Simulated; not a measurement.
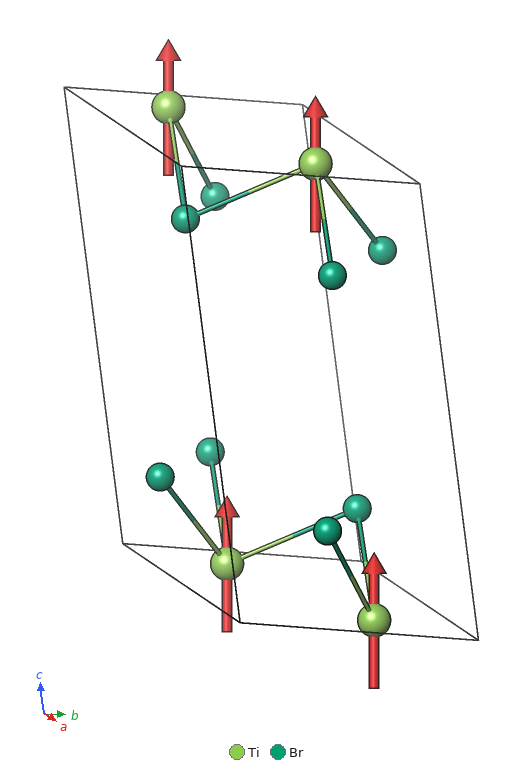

The crystal in a ball-and-stick representation, seen slightly off an axis. Lines trace the edges of the cell (the run's own, in a reduced setting). Arrows are the site magnetic moments above 0.25 μB (those induced on non-metal atoms are left out); longer means larger, and red and blue are up and down (without spin-orbit coupling the axis itself is arbitrary).

This is the state reached for TiBr₃. The numbers come from an electronic-structure code, DFT PBE, scalar-relativistic, plane waves, PAW, using wavefunction cutoff 420 eV, k-points about 0.17 Å⁻¹ apart, Gaussian smearing of 0.1 eV, collinear spins.

> Which kind of magnetic order is this?

Ferromagnetic (within this cell). Site moments: 2 Ti +0.8 μB. The net spin moment of the whole cell is 2.0 μB, including what lies between the atoms and on sites without an arrow.

The structure was taken from a structure as deposited in the Crystallography Open Database. This is the structure after a relaxation with DFT PBE, scalar-relativistic, plane waves, PAW.

The PBE cell relaxation behind this (8 atoms in its input) took 20 min on 4 threads of Intel Xeon Platinum 8375C (Ice Lake), with a peak memory of 2.8 GiB. The host was shared with other jobs. The program was a development build.
